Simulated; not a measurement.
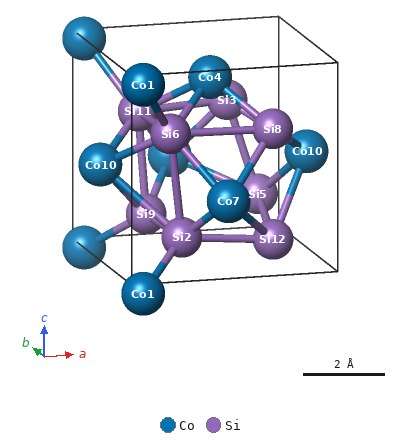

Figure 1. The structure as given in the input (ball-and-stick view of the cell of the calculation, seen slightly off an axis; atoms are numbered from 1 in the order of the input). An atom can appear more than once, as a periodic image.

Molecular dynamics of CoSi₂ (part 1 of 2)

The run: molecular dynamics of CoSi₂ (P1, 12 atoms in the cell). Method and program: DFT PBE, scalar-relativistic, plane waves, PAW, PAW set soft_1, no spin polarisation.

The structure derives from an entry of the Crystallography Open Database. It belongs to a series of runs on one base structure; here: dynamics from the last frame of the run before. Figures and captions count atoms from 1; the log counts them from 0 in places.

### Output
```
Warning: md: disabling space-group detection — thermal motion breaks the input geometry's symmetry, so no spatial operation reduces the k-mesh or symmetrises the density; time reversal is kept, so that k and −k are solved as one point where they differ and the mesh holds both, and exact exchange and, on two spinor components, a DFT+U term hold to it where the run has them: on two components no moment then forms, and a state that bears one, which a typed moment (crystal.atoms[].spin; refused beside efield: under a hybrid functional) reaches, can lie lower, under hf by electronvolts; crystal.symmetry.detect: false (a key that needs symmetry detection or time reversal refuses this as the deck is read) with time_reversal: false beside it drops time reversal too
band count auto-derived: 65 (N_el = 100.0; filled up to band 50; 62 by the electrons, moments and atoms)
Engine: dft, aarch64-unknown-linux-gnu
Pseudopotentials: kind: paw
Pseudopotential: Co, paw, valence charge 17, recommended cutoff 420 eV (normal), [file]
Pseudopotential: Si, paw, valence charge 4, recommended cutoff 420 eV (normal), [file]
Functional definition: PBE
  parameter kappa = 0.804
  parameter beta = 0.06672455060314922
  exchange = pbe_x(kappa = kappa, mu = beta*pi^2/3)
  correlation = pbe_c(beta = beta)
Crystal: 12 atoms, lattice volume = 153.646 Å³
Basis set: ecut = 420 eV, 2969 PW (Γ), exchange–correlation on 72×72×72 points (8 copies of the dense FFT grid, shifted against one another)
Bands: 65, of which v1, the nominal top of the filled ones, is band 50 counted from 1 (49 counted from 0)
Symmetry: 1 space group operations
k-points: 8
Non-local potential: Co, projectors of the file, l = 0: 3, l = 1: 2, l = 2: 3, l = 3: 1
Non-local potential: Si, projectors of the file, l = 0: 2, l = 1: 2, l = 2: 1
PAW form: soft (Blöchl's): semilocal exchange-correlation on the pseudo side does not see the compensation charge
PAW one-centre angular grid: Co, 590 points (default); XC on 64 Gauss nodes
PAW one-centre angular grid: Si, 110 points (default); XC on 64 Gauss nodes
Initial density: superposition of atomic densities (chi_scale 0.1, normalization cell, long waves kept (reshape's long-wave potential 0.00 eV rms))
Initial wavefunctions: pseudopotential atomic-orbital guess
Functional: x = pbe(κ = 0.804, μ = 0.2195149727645171), c = pbe(β = 0.06672455060314922)
SCF iter   1: F=—  HF=-25597.993130 eV  |F-HF|=—  |Δ(HF+E_count)|=         —  Δρ=1.55e-1  dr2=4.04e1  ethr=3.10e-3  ⟨swp⟩=9.2  Hψ=2391  notcnv=0
preconditioner: auto → Kerker (q_TF=auto, 2.540 Å⁻¹)  [metal: Δε(μ)=0.090 eV  Ē_g=7.984 eV  σ=0.240 eV  W_gap=0.09  n_scr=32 (ndim 8)  ℏωp=24.7 eV  f_vac=0.000  D(μ)=5.02/eV (n_scr^D=32)]
SCF iter   2: F=—  HF=-25594.343653 eV  |F-HF|=—  |Δ(HF+E_count)|=    3.65e0  Δρ=5.82e-2  dr2=8.73e0  ethr=3.10e-3  ⟨swp⟩=2.5  Hψ=899  notcnv=0
SCF iter   3: F=—  HF=-25592.507735 eV  |F-HF|=—  |Δ(HF+E_count)|=    1.84e0  Δρ=2.12e-2  dr2=1.14e0  ethr=3.10e-3  ⟨swp⟩=2.6  Hψ=960  notcnv=0
SCF iter   4: F=—  HF=-25592.368901 eV  |F-HF|=—  |Δ(HF+E_count)|=   1.39e-1  Δρ=1.04e-2  dr2=1.24e-1  ethr=1.14e-3  ⟨swp⟩=1.4  Hψ=618  notcnv=0
SCF iter   5: F=—  HF=-25592.369823 eV  |F-HF|=—  |Δ(HF+E_count)|=   9.23e-4  Δρ=4.30e-3  dr2=3.34e-2  ethr=1.24e-4  ⟨swp⟩=1.4  Hψ=628  notcnv=0
SCF iter   6: F=—  HF=-25592.367304 eV  |F-HF|=—  |Δ(HF+E_count)|=   2.52e-3  Δρ=1.55e-3  dr2=4.67e-3  ethr=3.34e-5  ⟨swp⟩=1.0  Hψ=520  notcnv=0
SCF iter   7: F=—  HF=-25592.367310 eV  |F-HF|=—  |Δ(HF+E_count)|=   6.15e-6  Δρ=7.82e-4  dr2=8.28e-4  ethr=4.67e-6  ⟨swp⟩=2.5  Hψ=829  notcnv=0
SCF iter   8: F=—  HF=-25592.367327 eV  |F-HF|=—  |Δ(HF+E_count)|=   1.74e-5  Δρ=1.27e-4  dr2=2.69e-5  ethr=8.28e-7  ⟨swp⟩=2.5  Hψ=781  notcnv=0
SCF iter   9: F=—  HF=-25592.367308 eV  |F-HF|=—  |Δ(HF+E_count)|=   1.95e-5  Δρ=3.43e-5  dr2=1.82e-6  ethr=2.69e-8  ⟨swp⟩=2.1  Hψ=825  notcnv=0
SCF iter  10: F=—  HF=-25592.367313 eV  |F-HF|=—  |Δ(HF+E_count)|=   5.27e-6  Δρ=9.74e-6  dr2=2.67e-7  ethr=1.82e-9  ⟨swp⟩=2.0  Hψ=796  notcnv=0
SCF iter  11: F=—  HF=-25592.367313 eV  |F-HF|=—  |Δ(HF+E_count)|=   4.82e-8  Δρ=5.95e-6  dr2=6.81e-8  ethr=2.67e-10  ⟨swp⟩=2.0  Hψ=807  notcnv=0
SCF iter  12: F=—  HF=-25592.367313 eV  |F-HF|=—  |Δ(HF+E_count)|=   3.71e-9  Δρ=3.70e-6  dr2=1.94e-8  ethr=6.81e-11  ⟨swp⟩=2.0  Hψ=736  notcnv=0
SCF iter  13: F=-25592.367313 eV  HF=-25592.367313 eV  |F-HF|=6.69e-10  |Δ(HF+E_count)|=  6.55e-10  Δρ=8.16e-7  dr2=1.35e-9  ethr=1.20e-11  ⟨swp⟩=3.9  Hψ=1524  notcnv=0
SCF 1 converged in 13 iterations: F = -25592.367313 eV  dr2 = 1.35e-9
  greatest PAW one-centre occupation: 1.001 electrons in one spin orbital (limit 2), on the Co atom at site 6 (counted from 0), in its partial waves of l = 1
md step     0: t =     0.00 fs  T =  2053.3 K (target 2240.0 K)  F+E_penalty+E_count = -25592.36731324 eV  E_kin = 3.184966 eV  (13 SCF iters)
Initial density: handed on by an earlier stage of this run
Initial wavefunctions: those handed on with the density
iter 1 solved again at ethr=5.59e-5 eV; its pass at ethr=3.10e-3 eV (dr2=5.59e-2 eV) is discarded
SCF iter   1: F=—  HF=-25592.360640 eV  |F-HF|=—  |Δ(HF+E_count)|=         —  Δρ=5.06e-3  dr2=5.66e-2  ethr=5.59e-5  ⟨swp⟩=1.0  Hψ=2696  notcnv=0
preconditioner: auto → Kerker (q_TF=auto, 2.540 Å⁻¹)  [metal: Δε(μ)=0.029 eV  Ē_g=7.444 eV  σ=0.240 eV  W_gap=0.03  n_scr=32 (ndim 8)  ℏωp=24.7 eV  f_vac=0.000  D(μ)=5.80/eV (n_scr^D=32)]
SCF iter   2: F=—  HF=-25592.354029 eV  |F-HF|=—  |Δ(HF+E_count)|=   6.61e-3  Δρ=2.51e-3  dr2=1.74e-2  ethr=5.59e-5  ⟨swp⟩=1.0  Hψ=520  notcnv=0
SCF iter   3: F=—  HF=-25592.350414 eV  |F-HF|=—  |Δ(HF+E_count)|=   3.61e-3  Δρ=5.44e-4  dr2=6.87e-4  ethr=1.74e-5  ⟨swp⟩=2.5  Hψ=753  notcnv=0
SCF iter   4: F=—  HF=-25592.350359 eV  |F-HF|=—  |Δ(HF+E_count)|=   5.57e-5  Δρ=1.61e-4  dr2=3.89e-5  ethr=6.87e-7  ⟨swp⟩=2.0  Hψ=727  notcnv=0
SCF iter   5: F=—  HF=-25592.350431 eV  |F-HF|=—  |Δ(HF+E_count)|=   7.24e-5  Δρ=4.67e-5  dr2=3.92e-6  ethr=3.89e-8  ⟨swp⟩=2.4  Hψ=836  notcnv=0
SCF iter   6: F=—  HF=-25592.350422 eV  |F-HF|=—  |Δ(HF+E_count)|=   8.91e-6  Δρ=2.29e-5  dr2=9.81e-7  ethr=3.92e-9  ⟨swp⟩=2.2  Hψ=762  notcnv=0
SCF iter   7: F=—  HF=-25592.350422 eV  |F-HF|=—  |Δ(HF+E_count)|=   8.79e-9  Δρ=1.19e-5  dr2=1.78e-7  ethr=9.81e-10  ⟨swp⟩=2.4  Hψ=947  notcnv=0
SCF iter   8: F=-25592.350422 eV  HF=-25592.350422 eV  |F-HF|=1.67e-9  |Δ(HF+E_count)|=  1.38e-10  Δρ=2.47e-6  dr2=1.12e-8  ethr=1.20e-11  ⟨swp⟩=3.4  Hψ=2094  notcnv=0
SCF 2 converged in 8 iterations: F = -25592.350422 eV  dr2 = 1.12e-8
md step     1: t =     2.00 fs  T =  1992.6 K (target 2236.8 K)  F+E_penalty+E_count = -25592.35042204 eV  E_kin = 3.090696 eV  (8 SCF iters)
[... from here on the SCF iterations and repeated set-up lines of each step are left out, up to the last step ...]
md step     2: t =     4.00 fs  T =  1630.4 K (target 2230.3 K)  F+E_penalty+E_count = -25592.32307760 eV  E_kin = 2.528946 eV  (8 SCF iters)
md step     3: t =     6.00 fs  T =  1877.1 K (target 2223.8 K)  F+E_penalty+E_count = -25592.33399364 eV  E_kin = 2.911630 eV  (8 SCF iters)
md step     4: t =     8.00 fs  T =  1994.1 K (target 2217.4 K)  F+E_penalty+E_count = -25592.37639023 eV  E_kin = 3.093017 eV  (8 SCF iters)
md step     5: t =    10.00 fs  T =  2140.4 K (target 2210.9 K)  F+E_penalty+E_count = -25592.40524684 eV  E_kin = 3.320015 eV  (8 SCF iters)
md step     6: t =    12.00 fs  T =  2350.5 K (target 2204.4 K)  F+E_penalty+E_count = -25592.44482627 eV  E_kin = 3.645878 eV  (7 SCF iters)
md step     7: t =    14.00 fs  T =  2836.2 K (target 2198.0 K)  F+E_penalty+E_count = -25592.53105955 eV  E_kin = 4.399290 eV  (7 SCF iters)
md step     8: t =    16.00 fs  T =  2596.8 K (target 2191.5 K)  F+E_penalty+E_count = -25592.62065730 eV  E_kin = 4.027988 eV  (7 SCF iters)
md step     9: t =    18.00 fs  T =  2666.6 K (target 2185.0 K)  F+E_penalty+E_count = -25592.70223896 eV  E_kin = 4.136287 eV  (7 SCF iters)
md step    10: t =    20.00 fs  T =  2897.0 K (target 2178.6 K)  F+E_penalty+E_count = -25592.75883632 eV  E_kin = 4.493567 eV  (9 SCF iters)
md step    11: t =    22.00 fs  T =  3045.5 K (target 2172.1 K)  F+E_penalty+E_count = -25592.78592316 eV  E_kin = 4.723978 eV  (7 SCF iters)
md step    12: t =    24.00 fs  T =  2912.2 K (target 2165.6 K)  F+E_penalty+E_count = -25592.77557331 eV  E_kin = 4.517237 eV  (7 SCF iters)
md step    13: t =    26.00 fs  T =  2789.9 K (target 2159.2 K)  F+E_penalty+E_count = -25592.69809030 eV  E_kin = 4.327545 eV  (7 SCF iters)
md step    14: t =    28.00 fs  T =  2607.5 K (target 2152.7 K)  F+E_penalty+E_count = -25592.57711090 eV  E_kin = 4.044566 eV  (7 SCF iters)
md step    15: t =    30.00 fs  T =  2422.5 K (target 2146.2 K)  F+E_penalty+E_count = -25592.43596720 eV  E_kin = 3.757575 eV  (7 SCF iters)
md step    16: t =    32.00 fs  T =  2547.3 K (target 2139.8 K)  F+E_penalty+E_count = -25592.24454333 eV  E_kin = 3.951193 eV  (7 SCF iters)
md step    17: t =    34.00 fs  T =  2308.0 K (target 2133.3 K)  F+E_penalty+E_count = -25592.04095903 eV  E_kin = 3.580013 eV  (8 SCF iters)
md step    18: t =    36.00 fs  T =  2173.6 K (target 2126.8 K)  F+E_penalty+E_count = -25591.89736584 eV  E_kin = 3.371529 eV  (7 SCF iters)
md step    19: t =    38.00 fs  T =  2125.5 K (target 2120.4 K)  F+E_penalty+E_count = -25591.83020840 eV  E_kin = 3.296898 eV  (7 SCF iters)
md step    20: t =    40.00 fs  T =  2299.1 K (target 2113.9 K)  F+E_penalty+E_count = -25591.87154277 eV  E_kin = 3.566183 eV  (8 SCF iters)
md step    21: t =    42.00 fs  T =  2295.8 K (target 2107.4 K)  F+E_penalty+E_count = -25591.96621636 eV  E_kin = 3.561119 eV  (7 SCF iters)
md step    22: t =    44.00 fs  T =  2604.4 K (target 2101.0 K)  F+E_penalty+E_count = -25592.05237930 eV  E_kin = 4.039721 eV  (7 SCF iters)
md step    23: t =    46.00 fs  T =  2616.9 K (target 2094.5 K)  F+E_penalty+E_count = -25592.18305543 eV  E_kin = 4.059169 eV  (7 SCF iters)
md step    24: t =    48.00 fs  T =  2838.0 K (target 2088.0 K)  F+E_penalty+E_count = -25592.35305752 eV  E_kin = 4.402002 eV  (7 SCF iters)
md step    25: t =    50.00 fs  T =  2820.1 K (target 2081.6 K)  F+E_penalty+E_count = -25592.48368061 eV  E_kin = 4.374353 eV  (7 SCF iters)
md step    26: t =    52.00 fs  T =  2824.8 K (target 2075.1 K)  F+E_penalty+E_count = -25592.56172875 eV  E_kin = 4.381644 eV  (7 SCF iters)
md step    27: t =    54.00 fs  T =  2788.6 K (target 2068.6 K)  F+E_penalty+E_count = -25592.61181330 eV  E_kin = 4.325507 eV  (7 SCF iters)
md step    28: t =    56.00 fs  T =  2818.3 K (target 2062.2 K)  F+E_penalty+E_count = -25592.62781730 eV  E_kin = 4.371542 eV  (7 SCF iters)
md step    29: t =    58.00 fs  T =  2756.6 K (target 2055.7 K)  F+E_penalty+E_count = -25592.61736144 eV  E_kin = 4.275803 eV  (7 SCF iters)
md step    30: t =    60.00 fs  T =  2515.9 K (target 2049.2 K)  F+E_penalty+E_count = -25592.57755388 eV  E_kin = 3.902479 eV  (8 SCF iters)
md step    31: t =    62.00 fs  T =  2633.9 K (target 2042.8 K)  F+E_penalty+E_count = -25592.54095141 eV  E_kin = 4.085557 eV  (7 SCF iters)
md step    32: t =    64.00 fs  T =  2873.0 K (target 2036.3 K)  F+E_penalty+E_count = -25592.49631857 eV  E_kin = 4.456358 eV  (7 SCF iters)
md step    33: t =    66.00 fs  T =  2882.1 K (target 2029.8 K)  F+E_penalty+E_count = -25592.43902461 eV  E_kin = 4.470510 eV  (7 SCF iters)
md step    34: t =    68.00 fs  T =  2659.6 K (target 2023.4 K)  F+E_penalty+E_count = -25592.39907355 eV  E_kin = 4.125287 eV  (7 SCF iters)
md step    35: t =    70.00 fs  T =  2412.7 K (target 2016.9 K)  F+E_penalty+E_count = -25592.34622456 eV  E_kin = 3.742334 eV  (7 SCF iters)
md step    36: t =    72.00 fs  T =  2024.3 K (target 2010.4 K)  F+E_penalty+E_count = -25592.28842994 eV  E_kin = 3.139858 eV  (7 SCF iters)
md step    37: t =    74.00 fs  T =  1804.4 K (target 2004.0 K)  F+E_penalty+E_count = -25592.23670426 eV  E_kin = 2.798897 eV  (7 SCF iters)
md step    38: t =    76.00 fs  T =  1637.0 K (target 1997.5 K)  F+E_penalty+E_count = -25592.18706444 eV  E_kin = 2.539170 eV  (6 SCF iters)
md step    39: t =    78.00 fs  T =  1491.6 K (target 1991.0 K)  F+E_penalty+E_count = -25592.18273036 eV  E_kin = 2.313667 eV  (7 SCF iters)
md step    40: t =    80.00 fs  T =  1595.8 K (target 1984.6 K)  F+E_penalty+E_count = -25592.19878750 eV  E_kin = 2.475329 eV  (8 SCF iters)
md step    41: t =    82.00 fs  T =  1735.1 K (target 1978.1 K)  F+E_penalty+E_count = -25592.20098340 eV  E_kin = 2.691320 eV  (6 SCF iters)
md step    42: t =    84.00 fs  T =  1883.8 K (target 1971.6 K)  F+E_penalty+E_count = -25592.16386651 eV  E_kin = 2.921958 eV  (7 SCF iters)
md step    43: t =    86.00 fs  T =  1711.9 K (target 1965.2 K)  F+E_penalty+E_count = -25592.10490804 eV  E_kin = 2.655372 eV  (7 SCF iters)
md step    44: t =    88.00 fs  T =  1672.2 K (target 1958.7 K)  F+E_penalty+E_count = -25592.07092399 eV  E_kin = 2.593728 eV  (6 SCF iters)
md step    45: t =    90.00 fs  T =  1614.3 K (target 1952.2 K)  F+E_penalty+E_count = -25592.09599333 eV  E_kin = 2.503941 eV  (7 SCF iters)
md step    46: t =    92.00 fs  T =  1588.9 K (target 1945.8 K)  F+E_penalty+E_count = -25592.20171154 eV  E_kin = 2.464625 eV  (7 SCF iters)
md step    47: t =    94.00 fs  T =  1649.8 K (target 1939.3 K)  F+E_penalty+E_count = -25592.36536805 eV  E_kin = 2.559057 eV  (7 SCF iters)
md step    48: t =    96.00 fs  T =  2180.1 K (target 1932.8 K)  F+E_penalty+E_count = -25592.57910909 eV  E_kin = 3.381631 eV  (7 SCF iters)
md step    49: t =    98.00 fs  T =  2185.3 K (target 1926.4 K)  F+E_penalty+E_count = -25592.79975700 eV  E_kin = 3.389708 eV  (7 SCF iters)
md step    50: t =   100.00 fs  T =  2319.8 K (target 1919.9 K)  F+E_penalty+E_count = -25593.01046770 eV  E_kin = 3.598255 eV  (9 SCF iters)
md step    51: t =   102.00 fs  T =  2201.3 K (target 1913.4 K)  F+E_penalty+E_count = -25593.20920105 eV  E_kin = 3.414451 eV  (7 SCF iters)
md step    52: t =   104.00 fs  T =  2302.6 K (target 1907.0 K)  F+E_penalty+E_count = -25593.39111342 eV  E_kin = 3.571592 eV  (8 SCF iters)
md step    53: t =   106.00 fs  T =  2264.8 K (target 1900.5 K)  F+E_penalty+E_count = -25593.52715423 eV  E_kin = 3.512943 eV  (7 SCF iters)
md step    54: t =   108.00 fs  T =  2429.2 K (target 1894.0 K)  F+E_penalty+E_count = -25593.61921949 eV  E_kin = 3.767903 eV  (7 SCF iters)
md step    55: t =   110.00 fs  T =  2517.6 K (target 1887.6 K)  F+E_penalty+E_count = -25593.66654537 eV  E_kin = 3.905070 eV  (7 SCF iters)
md step    56: t =   112.00 fs  T =  2680.8 K (target 1881.1 K)  F+E_penalty+E_count = -25593.65853285 eV  E_kin = 4.158304 eV  (6 SCF iters)
md step    57: t =   114.00 fs  T =  2542.4 K (target 1874.6 K)  F+E_penalty+E_count = -25593.61488764 eV  E_kin = 3.943644 eV  (7 SCF iters)
md step    58: t =   116.00 fs  T =  2327.3 K (target 1868.2 K)  F+E_penalty+E_count = -25593.53759826 eV  E_kin = 3.609914 eV  (7 SCF iters)
md step    59: t =   118.00 fs  T =  2256.3 K (target 1861.7 K)  F+E_penalty+E_count = -25593.41220630 eV  E_kin = 3.499816 eV  (7 SCF iters)
md step    60: t =   120.00 fs  T =  2208.8 K (target 1855.2 K)  F+E_penalty+E_count = -25593.27265410 eV  E_kin = 3.426039 eV  (8 SCF iters)
md step    61: t =   122.00 fs  T =  2087.5 K (target 1848.8 K)  F+E_penalty+E_count = -25593.13762659 eV  E_kin = 3.237912 eV  (7 SCF iters)
md step    62: t =   124.00 fs  T =  1830.2 K (target 1842.3 K)  F+E_penalty+E_count = -25593.00525460 eV  E_kin = 2.838853 eV  (7 SCF iters)
md step    63: t =   126.00 fs  T =  1784.4 K (target 1835.8 K)  F+E_penalty+E_count = -25592.90623579 eV  E_kin = 2.767839 eV  (8 SCF iters)
md step    64: t =   128.00 fs  T =  1708.2 K (target 1829.4 K)  F+E_penalty+E_count = -25592.86652126 eV  E_kin = 2.649595 eV  (7 SCF iters)
md step    65: t =   130.00 fs  T =  1551.3 K (target 1822.9 K)  F+E_penalty+E_count = -25592.90694995 eV  E_kin = 2.406229 eV  (7 SCF iters)
md step    66: t =   132.00 fs  T =  2056.2 K (target 1816.4 K)  F+E_penalty+E_count = -25592.98060431 eV  E_kin = 3.189461 eV  (7 SCF iters)
md step    67: t =   134.00 fs  T =  1877.8 K (target 1810.0 K)  F+E_penalty+E_count = -25593.00558196 eV  E_kin = 2.912771 eV  (7 SCF iters)
md step    68: t =   136.00 fs  T =  1733.6 K (target 1803.5 K)  F+E_penalty+E_count = -25592.96660789 eV  E_kin = 2.689029 eV  (7 SCF iters)
md step    69: t =   138.00 fs  T =  1967.7 K (target 1797.0 K)  F+E_penalty+E_count = -25592.89358281 eV  E_kin = 3.052174 eV  (7 SCF iters)
md step    70: t =   140.00 fs  T =  1828.6 K (target 1790.6 K)  F+E_penalty+E_count = -25592.79184598 eV  E_kin = 2.836396 eV  (8 SCF iters)
md step    71: t =   142.00 fs  T =  1873.5 K (target 1784.1 K)  F+E_penalty+E_count = -25592.65026777 eV  E_kin = 2.906024 eV  (7 SCF iters)
md step    72: t =   144.00 fs  T =  1739.3 K (target 1777.6 K)  F+E_penalty+E_count = -25592.46567663 eV  E_kin = 2.697929 eV  (7 SCF iters)
md step    73: t =   146.00 fs  T =  1585.6 K (target 1771.2 K)  F+E_penalty+E_count = -25592.27250525 eV  E_kin = 2.459470 eV  (7 SCF iters)
md step    74: t =   148.00 fs  T =  1439.4 K (target 1764.7 K)  F+E_penalty+E_count = -25592.13139915 eV  E_kin = 2.232711 eV  (7 SCF iters)
md step    75: t =   150.00 fs  T =  1288.6 K (target 1758.2 K)  F+E_penalty+E_count = -25592.03805185 eV  E_kin = 1.998843 eV  (6 SCF iters)
md step    76: t =   152.00 fs  T =  1183.0 K (target 1751.8 K)  F+E_penalty+E_count = -25592.00380456 eV  E_kin = 1.834909 eV  (7 SCF iters)
md step    77: t =   154.00 fs  T =  1323.9 K (target 1745.3 K)  F+E_penalty+E_count = -25592.04742209 eV  E_kin = 2.053602 eV  (7 SCF iters)
md step    78: t =   156.00 fs  T =  1267.2 K (target 1738.8 K)  F+E_penalty+E_count = -25592.16466363 eV  E_kin = 1.965631 eV  (7 SCF iters)
md step    79: t =   158.00 fs  T =  1544.9 K (target 1732.4 K)  F+E_penalty+E_count = -25592.36696087 eV  E_kin = 2.396309 eV  (7 SCF iters)
md step    80: t =   160.00 fs  T =  1578.6 K (target 1725.9 K)  F+E_penalty+E_count = -25592.61145358 eV  E_kin = 2.448531 eV  (8 SCF iters)
md step    81: t =   162.00 fs  T =  1798.2 K (target 1719.4 K)  F+E_penalty+E_count = -25592.85158540 eV  E_kin = 2.789294 eV  (6 SCF iters)
md step    82: t =   164.00 fs  T =  1936.5 K (target 1713.0 K)  F+E_penalty+E_count = -25593.06704382 eV  E_kin = 3.003672 eV  (7 SCF iters)
md step    83: t =   166.00 fs  T =  1783.1 K (target 1706.5 K)  F+E_penalty+E_count = -25593.26398885 eV  E_kin = 2.765751 eV  (7 SCF iters)
md step    84: t =   168.00 fs  T =  2041.0 K (target 1700.0 K)  F+E_penalty+E_count = -25593.47633696 eV  E_kin = 3.165775 eV  (7 SCF iters)
md step    85: t =   170.00 fs  T =  2173.4 K (target 1693.6 K)  F+E_penalty+E_count = -25593.68486590 eV  E_kin = 3.371260 eV  (7 SCF iters)
md step    86: t =   172.00 fs  T =  2288.1 K (target 1687.1 K)  F+E_penalty+E_count = -25593.84663020 eV  E_kin = 3.549046 eV  (6 SCF iters)
md step    87: t =   174.00 fs  T =  2216.1 K (target 1680.6 K)  F+E_penalty+E_count = -25593.95893800 eV  E_kin = 3.437382 eV  (7 SCF iters)
md step    88: t =   176.00 fs  T =  2132.1 K (target 1674.2 K)  F+E_penalty+E_count = -25594.01686910 eV  E_kin = 3.307072 eV  (7 SCF iters)
md step    89: t =   178.00 fs  T =  2208.5 K (target 1667.7 K)  F+E_penalty+E_count = -25594.02755005 eV  E_kin = 3.425646 eV  (6 SCF iters)
md step    90: t =   180.00 fs  T =  2177.5 K (target 1661.2 K)  F+E_penalty+E_count = -25594.00264000 eV  E_kin = 3.377603 eV  (8 SCF iters)
md step    91: t =   182.00 fs  T =  2252.6 K (target 1654.8 K)  F+E_penalty+E_count = -25593.94469959 eV  E_kin = 3.494061 eV  (7 SCF iters)
md step    92: t =   184.00 fs  T =  2089.0 K (target 1648.3 K)  F+E_penalty+E_count = -25593.85105869 eV  E_kin = 3.240231 eV  (6 SCF iters)
md step    93: t =   186.00 fs  T =  1903.6 K (target 1641.8 K)  F+E_penalty+E_count = -25593.75049806 eV  E_kin = 2.952724 eV  (7 SCF iters)
```

The PBE dynamics run behind this (12 atoms in its input) took 22 min (wall time) on one thread of Arm Neoverse V2, with a peak memory of 0.45 GiB. The command was `dft run input.yaml --threads 1 --pin off --max-ram 3072MiB --backend cpu --events-out ev --progress --plain --runs-dir out`. The host was shared, and the program was a development build.
